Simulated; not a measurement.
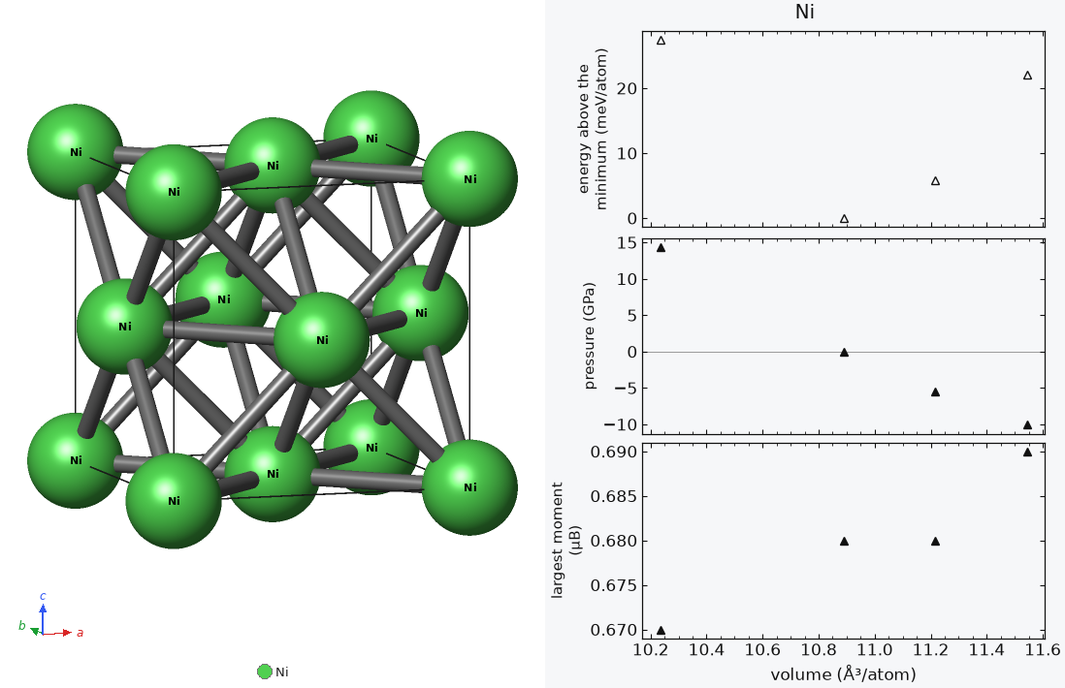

The picture above shows the energy above the minimum, pressure and largest moment against volume for Ni, space group Fm-3m (No. 225). The conventional cell is drawn beside the plot.

Cell as given: a = 2.488 Å, b = 2.488 Å, c = 2.488 Å, α = 60.00°, β = 60.00°, γ = 60.00°; 1 atom.

How it was computed, with an electronic-structure code: third-order Birch-Murnaghan fit to density functional energies at scaled volumes of the given relaxed cell, shape and atoms relaxed at each volume (as far as symmetry leaves them free); energies count from the fitted minimum; plane waves with PAW datasets, Γ-centred k mesh. Level: PBE, collinear spin. The state reached is ferromagnetic.

- wave cutoff: 420 eV
- k mesh: 20×20×20
- occupations: Gaussian
- smearing width: 0.1 eV

The point at volume 10.563 Å³/atom is left out of the plot. What does the calculation give there?

| volume (Å³/atom) | energy above the minimum (meV/atom) | pressure (GPa) | largest moment (μB) |
| --- | --- | --- | --- |
| 10.563 | 6.4 | 6.56 | 0.67 |

Wall time of the runs, where recorded: PBE single point (4 runs), 14 to 15 s each; PBE cell relaxation, 47 s. They ran on one thread of Arm Neoverse N1. The times give a sense of scale, and aren't a controlled comparison. The hosts were shared, and the program was a development build.
